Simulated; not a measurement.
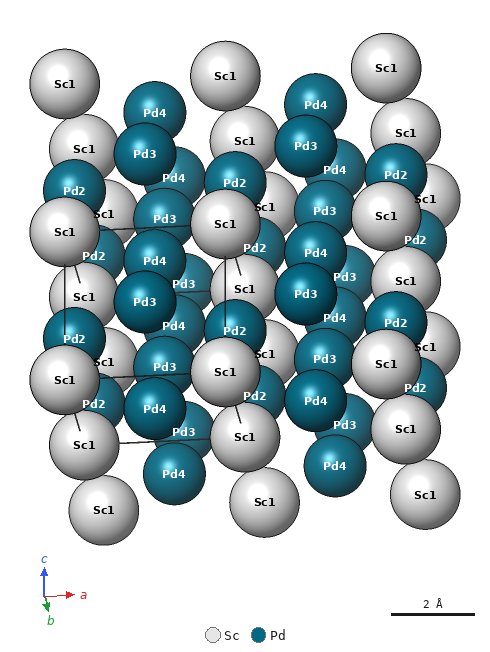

The starting point is solid ScPd3 (set up in Pm-3m). A spheres-only model of the cell of the calculation, repeated 2 × 2 × 2 with one cell outlined, seen from a free direction.

Method: DFT PBEsol, scalar-relativistic, plane waves, PAW. Set-up: plane-wave cutoff 420 eV; k-point mesh 10 × 10 × 10; occupations gaussian; smearing width 0.1 eV; no spin polarisation.

Change: All lengths are scaled by −1.0 % (volume −3.0 %), the atoms keeping their fractional coordinates. No relaxation follows.

**What is the effect?**

The energy rises by 7.8 meV per atom. Pressure: 0.0 GPa before, 5.5 GPa after. All forces vanish by symmetry. Both are metals. Some distances before and after: Pd–Sc 2.788 → 2.760 Å, Pd–Pd 2.788 → 2.760 Å. The space group stays Pm-3m (No. 221).

Run times: of two timed runs behind this (PBEsol single point; inputs of 4 atoms), the shorter needed 6.7 s of wall time and the longer 43 s, on one thread of Arm Neoverse V1. The hosts were shared, so the times are rough. The program was a development build.
